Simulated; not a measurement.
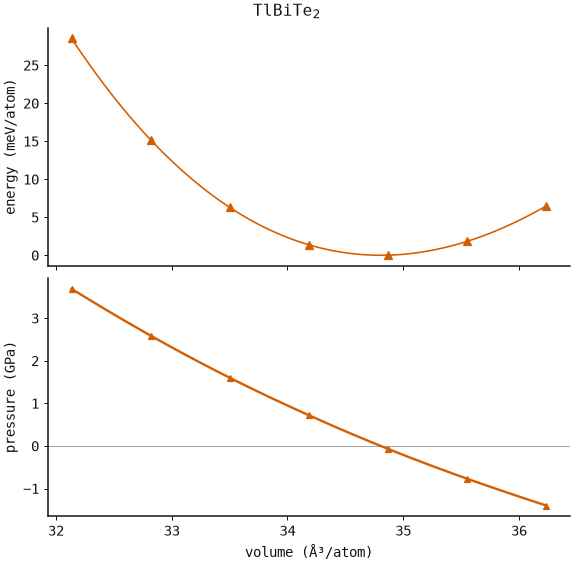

The plot gives the computed energy and pressure against volume for TlBiTe₂, space group R-3m (No. 166).

Cell as given: a = 8.137 Å, b = 8.137 Å, c = 8.137 Å, α = 32.30°, β = 32.30°, γ = 32.30°; 4 atoms.

How it was computed, with an electronic-structure code: plane-wave DFT, no spin polarisation; energies at scaled volumes of the given cell, shape and fractions fixed, counted from the fit's minimum, third-order Birch-Murnaghan fit. Level: PBE.

k mesh 7×7×7; occupations Fermi–Dirac; smearing width 0.05 eV; potentials built-in PAW; wave cutoff 420 eV; density cutoff 1680 eV.

Give the values behind the plot as a table.

```tsv
volume (Å³/atom)	energy (meV/atom)	pressure (GPa)
32.13	28.53	3.69
32.82	15.19	2.59
33.50	6.29	1.60
34.19	1.37	0.72
34.87	0.01	-0.07
35.55	1.84	-0.77
36.24	6.51	-1.40
```

Caveats: spin-orbit coupling left out, heavy elements; the atomic fractions, and in a volume scan the shape, are frozen while scaling, which makes layered, chain and framework solids too stiff.

Time and hardware: the PBE equation of state behind this (4 atoms in its input) took 65 s of wall time on 2 threads of Arm Neoverse V1. The host was shared with other jobs. The program was a development build.
